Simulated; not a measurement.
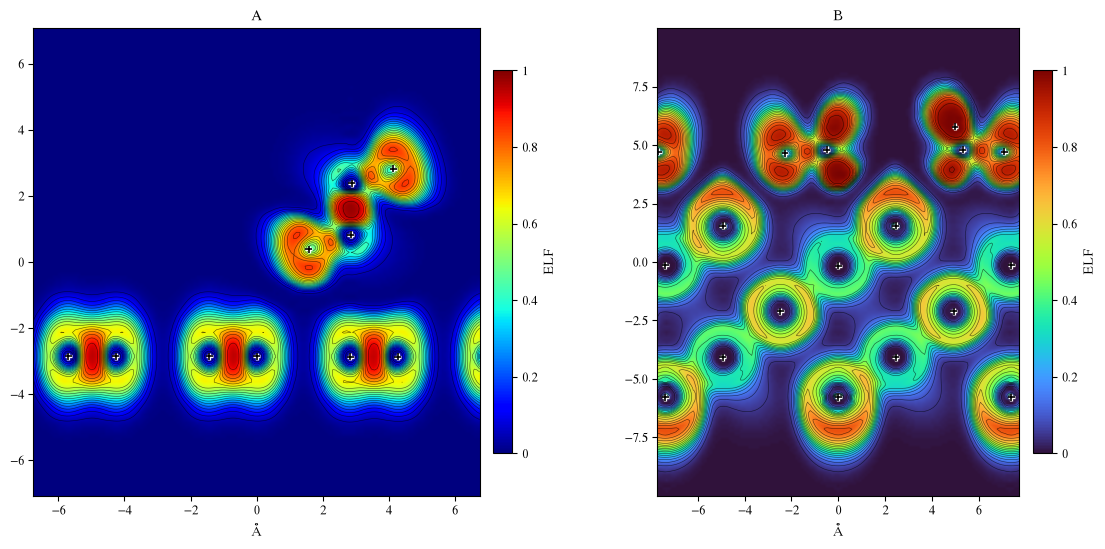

The electron localisation function of 2 systems, each on a plane through atoms (crosses mark nuclei in the plane).

These are results of an electronic-structure code, DFT PBE+D3(BJ), scalar-relativistic, plane waves, PAW, not measurements.

System 1: Sb₄Te₆H₃CCl (slab), the (110) plane of the calculation cell, a cut from vacuum to vacuum. 

System 2: C₁₀F₃ (slab), the (110) plane of the calculation cell, a cut from vacuum to vacuum. 

```xyz
26
Lattice="7.3951 0.0000 0.0000 -3.6976 6.4044 0.0000 0.0000 0.0000 21.3960" Properties=species:S:1:pos:R:3 pbc="T T T"
C     2.4651    2.8464    8.0000
C     1.2367    4.9833    7.9946
C     3.7016    0.7090    7.9998
C     4.9343    2.8485    8.0002
C     3.7015    4.9786    7.9940
C     6.1626    0.7116    7.9940
C     0.0040    2.8438    8.0002
C    -1.2325    4.9811    8.0002
C     1.2367    0.7136    7.9991
C     2.4651    1.4229    8.0013
C     1.2368    3.5556    7.9985
C     0.0041    5.6950    7.9985
C     4.9343    1.4207    7.9980
C     3.7015    3.5603    7.9985
C     2.4651    5.6925    7.9912
C     0.0040    1.4254    7.9978
C    -1.2325    3.5577    8.0006
C    -2.4609    5.6904    7.9976
F     2.3808    4.4488   11.2342
C     2.4832    5.7109   11.6861
F     5.1272    0.0170   11.2487
F     3.6132    6.2593   11.2070
C     2.5144    5.7137   13.2486
F     1.3838    5.1689   13.7302
F     3.5663    5.0004   13.6860
F     6.3183    0.5708   13.7018
```

Match each panel to its system.

Panel A is system 2, C₁₀F₃: the plane holds C and F. C–F (1.34 Å): the ELF peaks at about 0.80 between the atoms, as expected for a polar covalent bond. Panel B is system 1, Sb₄Te₆H₃CCl: the plane holds Te, Sb, C, Cl and H. C–H (1.09 Å): the ELF climbs to about 1 towards the hydrogen, as it does in any bond to H: a covalent bond by its length.

Time and hardware: of two timed runs behind this (PBE+D3(BJ) relaxation; inputs of 26 to 30 atoms), the shorter took 17 min of wall time and the longer 23 min, on 2 to 4 threads of Arm Neoverse V2. Launch command of the longer: `dft run input.yaml --threads 4 --pin off --max-ram 12288MiB --backend cpu --events-out ev --progress --plain --runs-dir out`. The hosts were shared with other jobs. The program was a development build.
